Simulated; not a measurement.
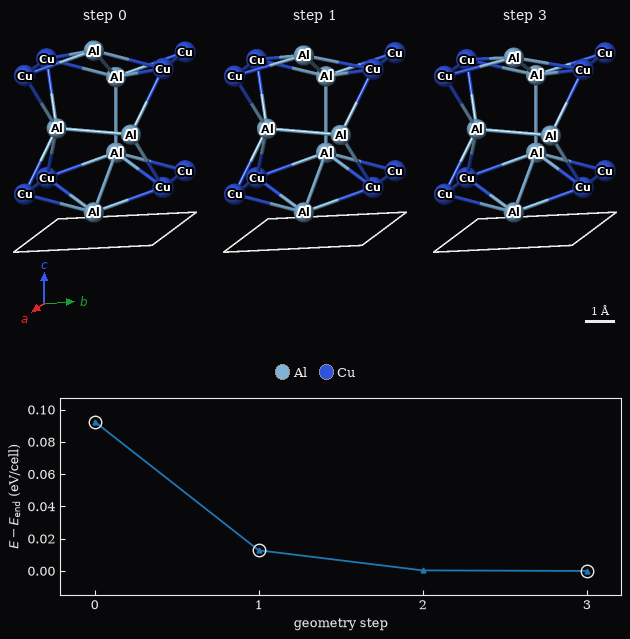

Frames of a constrained relaxation of a slab of composition Al$_{3}$Cu$_{2}$ (cut from the I4/mcm phase), marked on the history of the run. A ball-and-stick model of the cell of the calculation, outlined in the plane, without the vacuum, seen slightly off an axis.

Case: clean slab, lower half held. The slab is the (1 1 0) face of Al2Cu. 4 atoms are held fixed.

Computed with an electronic-structure code, DFT PBEsol, scalar-relativistic, plane waves, PAW. Settings: plane-wave cutoff 420 eV; k-point mesh 7 × 7 × 1; occupations gaussian; smearing width 0.1 eV; no spin polarisation; dipole correction; atoms relaxed in a fixed cell; force threshold 0.03 eV/Å; at most 70 steps.

**Describe the path.**

The atom that moves furthest is an Al atom (0.25 Å along the normal (−c)). Largest moves by element: Al 0.25 Å, Cu 0.03 Å. The cell stays as it was. Among the contacts that change: Al–Al 2.862 → 2.703 Å, Al–Al 2.701 → 2.768 Å, Al–Cu 2.557 → 2.499 Å, Al–Cu 2.557 → 2.529 Å. Among the angles between lasting bonds that change: Al–Al–Al 115.0° → 126.5°, Cu–Al–Cu 145.0° → 154.7°, Al–Al–Cu 103.7° → 109.4°. After 3 geometry steps the energy has fallen by 92.6 meV per cell of the calculation. Largest force component left free by the constraints: 0.66 eV/Å at the start, 0.014 eV/Å at the end. From step 0 to 1: an Al atom moves most (0.18 Å), energy −79.8 meV per cell of the calculation. From step 1 to 3: an Al atom moves most (0.08 Å), energy −12.8 meV per cell of the calculation.

```
step  E − E(0), meV/atom  largest force component, eV/Å
   0                0.00                         0.6596
   1               -7.98                         0.2069
   2               -9.22                         0.0314
   3               -9.26                         0.0141
```

Run time: a run of the PBEsol relaxation behind this (10 atoms in its input) took 4.1 min of wall time on one thread of AMD EPYC 7R43 (Zen 3), with a peak memory of 0.8 GiB. Command: `dft run input.yaml --threads 1 --pin off --max-ram 2560MiB --backend cpu --events-out ev --progress --plain --runs-dir out`. The host was shared, so the time is rough. The program was a development build.
